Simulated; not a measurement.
A periodic structure is given below.

```yaml
crystal:
  lattice:
    - [10.92090, 0.00000, 0.00000]
    - [0.00000, 10.92090, 0.00000]
    - [0.00000, 0.00000, 6.42690]
  atoms:
    - { symbol: Zr, position: [0.67742, 0.67742, 0.50000] }
    - { symbol: Zr, position: [0.17742, 0.82258, 0.00000] }
    - { symbol: Zr, position: [0.32258, 0.67742, 0.50000] }
    - { symbol: Zr, position: [0.82258, 0.82258, 0.00000] }
    - { symbol: O, position: [0.75000, 0.75000, 0.75000] }
    - { symbol: O, position: [0.25000, 0.75000, 0.25000] }
    - { symbol: O, position: [0.25000, 0.75000, 0.75000] }
    - { symbol: O, position: [0.75000, 0.75000, 0.25000] }
    - { symbol: O, position: [0.70410, 0.50000, 0.50000] }
    - { symbol: O, position: [0.00000, 0.79590, 0.00000] }
    - { symbol: O, position: [0.00000, 0.20410, 0.00000] }
    - { symbol: O, position: [0.29590, 0.50000, 0.50000] }
    - { symbol: Zr, position: [0.17742, 0.17742, 0.00000] }
    - { symbol: Zr, position: [0.67742, 0.32258, 0.50000] }
    - { symbol: Zr, position: [0.82258, 0.17742, 0.00000] }
    - { symbol: Zr, position: [0.32258, 0.32258, 0.50000] }
    - { symbol: O, position: [0.25000, 0.25000, 0.25000] }
    - { symbol: O, position: [0.75000, 0.25000, 0.75000] }
    - { symbol: O, position: [0.75000, 0.25000, 0.25000] }
    - { symbol: O, position: [0.25000, 0.25000, 0.75000] }
    - { symbol: O, position: [0.20410, 0.00000, 0.00000] }
    - { symbol: O, position: [0.50000, 0.29590, 0.50000] }
    - { symbol: O, position: [0.50000, 0.70410, 0.50000] }
    - { symbol: O, position: [0.79590, 0.00000, 0.00000] }
```

Q: Summarise the structure in words.

A: The stoichiometry is ZrO2. Its lattice is body-centred tetragonal, its space group I4/mmm (No. 139). One cell contains 8 Zr, 16 O, 24 atoms in all. Each Zr has four O in a tetrahedral arrangement at 1.96 Å. O is linked to two Zr at 1.96 Å. The bonds build a three-dimensional framework.

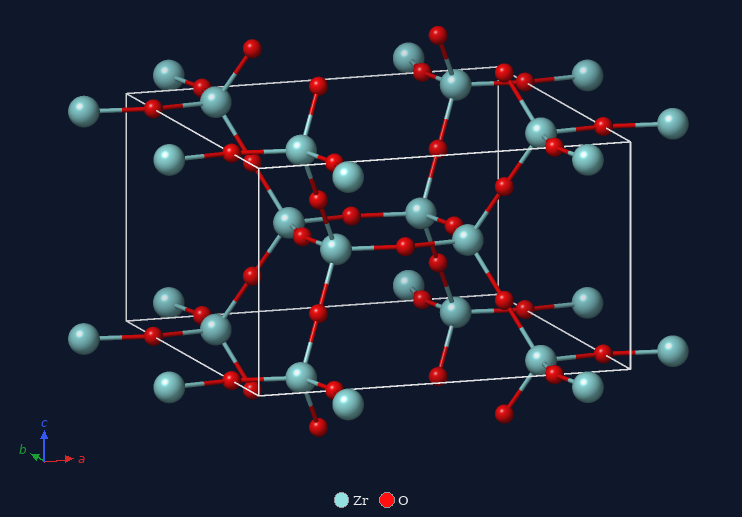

Shown here is a ball-and-stick view of the crystal, taken slightly off an axis. Lines trace the edges of the conventional unit cell. Bonded neighbours in the next cells are drawn too. Colours: zirconium light teal, oxygen red.

Origin of the cell: a structure listed in the Materials Project, with elements exchanged, so it need not be a known form of the compound. Earlier steps of the study, as a rule a relaxation of our own, may have changed the cell and positions, so they can lie some per cent off the listed ones. It was run through an electronic-structure code as a DFT input.

Timing: the run behind this (12 atoms in its input, 2 SCF iterations) took 61 s (wall time) on 2 threads of Intel Xeon 6975P-C (Granite Rapids), with a peak memory of 1.9 GiB. Command: `dft run input.yaml --threads 2 --pin off --max-ram 5120MiB --backend cpu --events-out ev --progress --plain --runs-dir out`. The host was shared, and the program was a development build.
